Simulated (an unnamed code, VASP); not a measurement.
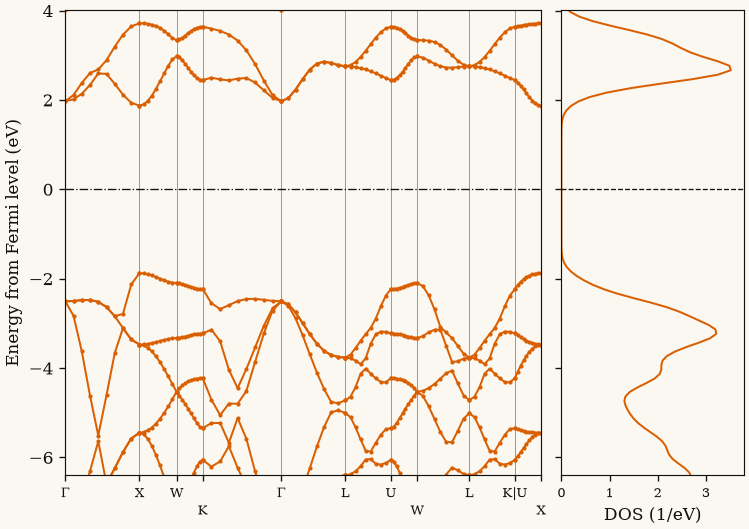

Band structure and density of states. Energies are counted from the Fermi level, put mid-gap where there is a gap. The DOS curve is built from the levels of the k mesh with Gaussians 0.55 eV wide, which also blur the band edges; ripples of that width can come from the mesh.

Which system does the plot belong to?
A. CsCl-type BAs, space group Pm-3m, 2 atoms in the cell (cubic a = 2.934 Å); PBEsol
B. fluorite-type HfO₂, space group Fm-3m (No. 225), 3 atoms in the primitive cell (cubic a = 5.019 Å); PBEsol
C. rocksalt ScS, space group Fm-3m (No. 225), 2 atoms in the primitive cell (cubic a = 5.166 Å); PBE+U
D. CsCl-type HfN, space group Pm-3m, 2 atoms in the cell (cubic a = 2.825 Å); PBE

B. The bands leave a gap. The gap along this path is 3.75 eV and direct: both edges lie at X. At Γ the lowest conduction band lies only 0.10 eV higher. The top valence level at X is a single band, not degenerate (spin aside). The top valence band spans 1.9 eV and the lowest conduction band 1.1 eV. A face-centred cubic lattice: the path Γ–X–W–K–Γ–L–U–W–L–K|U–X runs through the special points of its Brillouin zone.

Computed with VASP: PBEsol, VASP PAW PBE potentials, release 64 (Hf_pv, O), no spin polarisation, no spin-orbit coupling, 10×10×10 k mesh, 520 eV cutoff.

The PAW data sets were made with another functional. Spin-orbit coupling is left out, which matters for Hf. LDA, GGA and most meta-GGA functionals understate gaps. The usual form of HfO2 is monoclinic (baddeleyite).

Wall times: PBE band structure in the unnamed code (2 atoms), 4.1 s on 2 threads. Between them, the runs used 1 to 2 threads of various AMD EPYC, Arm Neoverse and Intel Xeon processors. The hosts were shared with other jobs. One program was a development build of the unnamed code.
